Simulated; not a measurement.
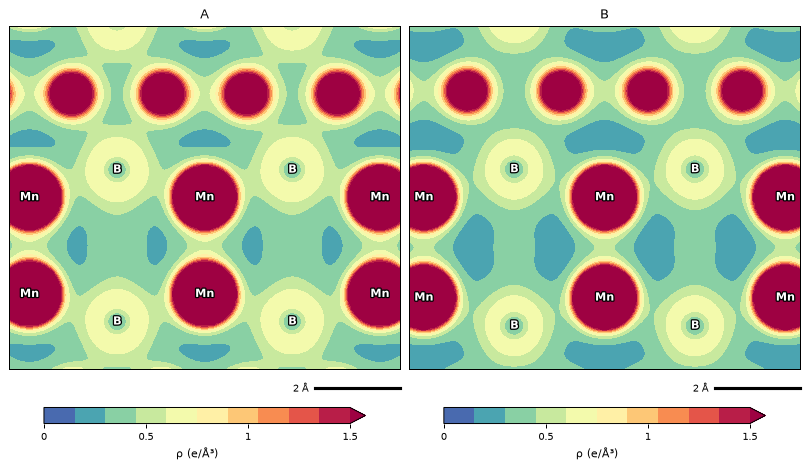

Mn2B. The valence electron density of two cells that differ in size, on the (110) plane of each (indices in the axes of the calculation cell), at one length scale and on one colour scale: B has 9.6 Å³ an atom and A 8.8.

Method: DFT PBE, scalar-relativistic, plane waves, PAW.

In a PAW calculation such maps are meaningful between the atoms, not at the nuclei.

What does the compression do to the bonding and the properties?

From the larger cell to the smaller, the shortest Mn–Mn contact goes from 2.36 to 2.28 Å, and the density at its midpoint from 0.49 to 0.57 e/Å³; Mn–B goes from 2.23 to 2.16 Å, and the density at its midpoint from 0.44 to 0.5 e/Å³; the pressure goes from −25 to 0.0 GPa.

Time and hardware: of two timed runs behind this (inputs of 6 atoms), the shorter took 1.7 min of wall time and the longer 2.1 min, on one thread of Arm Neoverse V1. The hosts were shared, and the program was a development build.
